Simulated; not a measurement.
# TaC: the cost of one run

Computed with an electronic-structure code (DFT PBE, scalar-relativistic, plane waves, PAW, unless a step's input says otherwise).

3 further runs of the same task are left out: 3 set aside as unsound or not needed.

## Step 1: The structure to begin with

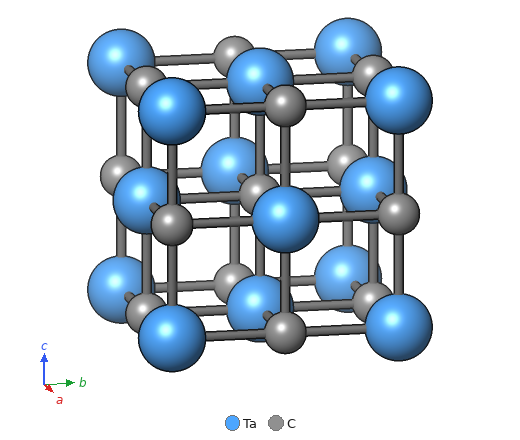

The starting structure, seen slightly off an axis (tantalum blue, carbon grey). Atoms on the faces are drawn again on the opposite ones. The cell drawn here is the conventional one.

Coordinates:

```xyz
2
Lattice="0.0000 2.2382 2.2382 2.2382 0.0000 2.2382 2.2382 2.2382 0.0000" Properties=species:S:1:pos:R:3 pbc="T T T"
Ta    0.0000    0.0000    0.0000
C     2.2382    2.2382    2.2382
```

This cell was relaxed beforehand with the same method: volume 11.21 Å³/atom, gap on the mesh none (metal).

## Step 2: Relaxing at 7 GPa

What is minimised here is the enthalpy; the energy can go up as the cell is squeezed.

input.yaml reads:

```yaml
crystal:
  lattice:
    - [0.0, 2.2381632263, 2.2381632263]
    - [2.2381632263, 0.0, 2.2381632263]
    - [2.2381632263, 2.2381632263, 0.0]
  atoms:
    - { symbol: Ta, position: [0.0, 0.0, 0.0] }
    - { symbol: C, position: [0.5, 0.5, 0.5] }
basis:
  ecutwfc: 420
kpoints:
  mp_grid: { grid: [16, 16, 16] }
hamiltonian:
  xc: pbe
scf:
  occupations: { method: fermi_dirac, width: 0.15 }
output:
  forces: true
  stress: true
  eigenvalues: true
relax:
  adjacent_minimum: "off"
  f_tol: 0.001
  max_steps: 60
  cell: { stress_tol: 0.02, p_target: 7.0 }
```

Launch:

```console
> dft run input.yaml --threads 1 --pin off --max-ram 3072MiB --backend cpu --events-out ev --progress --plain --runs-dir out
```

**Question.** How long does this run take on 1 thread of Intel Xeon Platinum 8488C (Sapphire Rapids), shared host, and how much memory does it need?

About 17 s, with a peak of 0.41 GiB.
